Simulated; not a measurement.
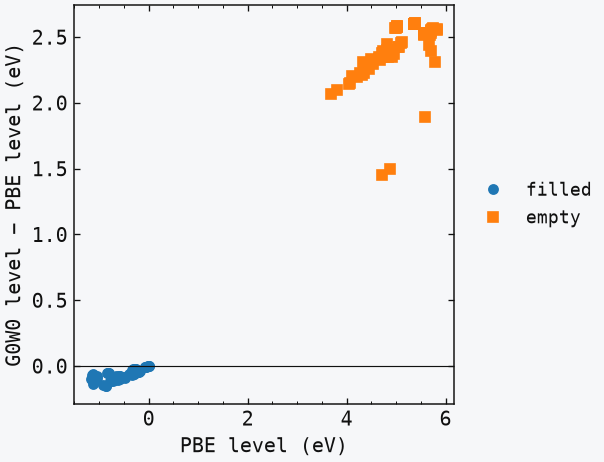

Change of each level from PBE to G0W0 against its PBE energy, both sets counted from their own valence top.

System: KScO2, space group R-3m (No. 166), 4 atoms in the primitive cell, relaxed with r2SCAN; a = 3.213 Å, c = 18.315 Å (hexagonal axes). Starting point: PBE, built-in PAW set, no spin polarisation, no spin-orbit coupling, 6×6×6 k mesh, 420 eV cutoff, fixed occupations. Many-body step: G0W0 with empty bands 162, screening cutoff 120 eV and frequency treatment contour deformation.

What does G0W0 do to the gap?

Answer. Over the k points that were corrected, the smallest gap goes from 3.68 eV in PBE (Γ to F) to 5.74 eV in G0W0 (Γ to F), a change of +2.06 eV (+56 %).

What are the quasiparticle weights at the band edges?

Answer. The quasiparticle weight (renormalisation factor) lies between 0.75 and 0.84 for the top filled and first empty levels.

Is the correction a rigid shift of the empty levels?

Answer. Counted from the valence top, the lowest empty level moves by +2.06 eV at F, +1.45 eV at Γ and +2.31 eV at L; over the 32 points that were corrected the shifts run from +1.45 to +2.58 eV: a spread of 1.13 eV on a mean of 2.27 eV, so one scissor shift doesn't describe this level. Only two empty levels a point were corrected, so a higher one could drop under them. The top filled level also moves against the valence top, by −0.16 eV at (0.17, −0.50, −0.17).

```
k point  PBE direct gap (eV)  G0W0 direct gap (eV)
      F                 4.16                  6.32
      Γ                 4.71                  6.16
      L                 5.09                  7.52
```

The cell comes from a database of computed structures, and whether it is the stable form of this composition wasn't checked. Bands, cutoffs and mesh are finite, so these values aren't at the basis limit.

Cost: the run behind this (4 atoms in its input) took 11 min on 2 threads of Arm Neoverse V1, with a peak memory of 0.64 GiB. The command was `dft run input.yaml --threads 2 --pin off --max-ram 2211MiB --backend cpu --events-out ev --progress --plain --runs-dir out`. The host was shared, and the program was a development build.
